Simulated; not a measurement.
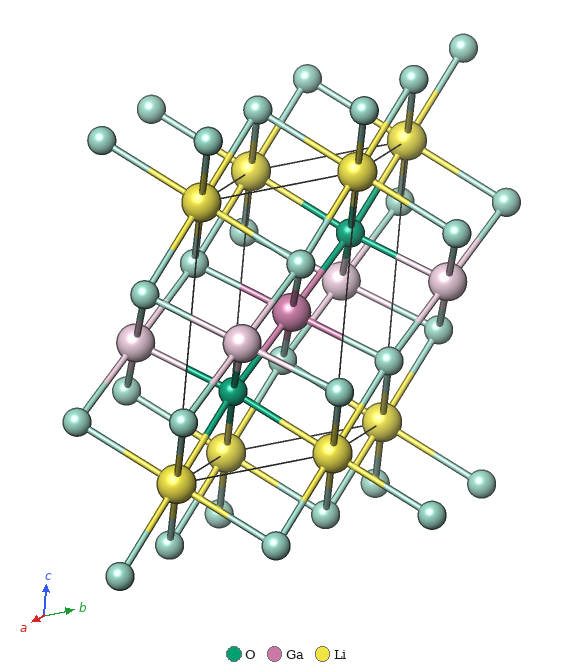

Crystal structure, ball-and-stick style, seen slightly off an axis. The parallelepiped is the simulation cell. Periodic images bonded to atoms of the box are shown as well, in fainter colours.

```
CELL_PARAMETERS angstrom
2.93723 0.00000 0.00000
-1.46861 2.54371 0.00000
-1.46861 0.84790 4.86494
ATOMIC_POSITIONS crystal
O 0.24170 0.75830 0.72510
O 0.75830 0.24170 0.27490
Ga 0.50000 0.50000 0.50000
Li 0.00000 0.00000 0.00000
```

Level of theory and settings: DFT, PAW plane waves, r2SCAN, a 500 eV plane-wave basis, k-grid 10×10×10, Fermi-Dirac smearing of 0.1 eV, no spin polarisation.

What does a Bader analysis give?

Answer. Li +0.91 e; Ga +1.94 e; O -1.43 e. The transfer is large, as in an ionic solid.

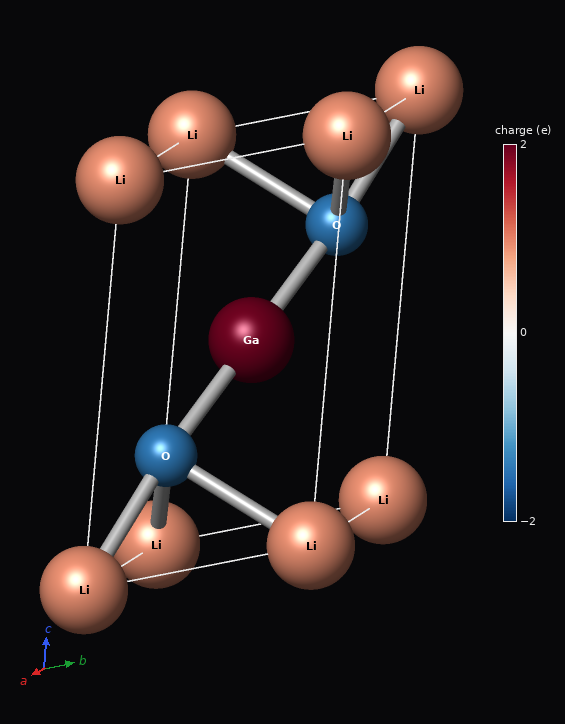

The atoms coloured by those charges.

The geometry is that of a structure as deposited in the Crystallography Open Database, scaled to 102.7 % of the listed volume, without relaxation. An electronic-structure calculation with the program was run on it.

At this level of theory the cell isn't at rest (stretched, at -6 GPa), so its distances can differ from those at equilibrium, the more so the softer the solid.

The run behind this (4 atoms in its input) needed 28 s of wall time on one thread (processor not recorded). The program was a development build.
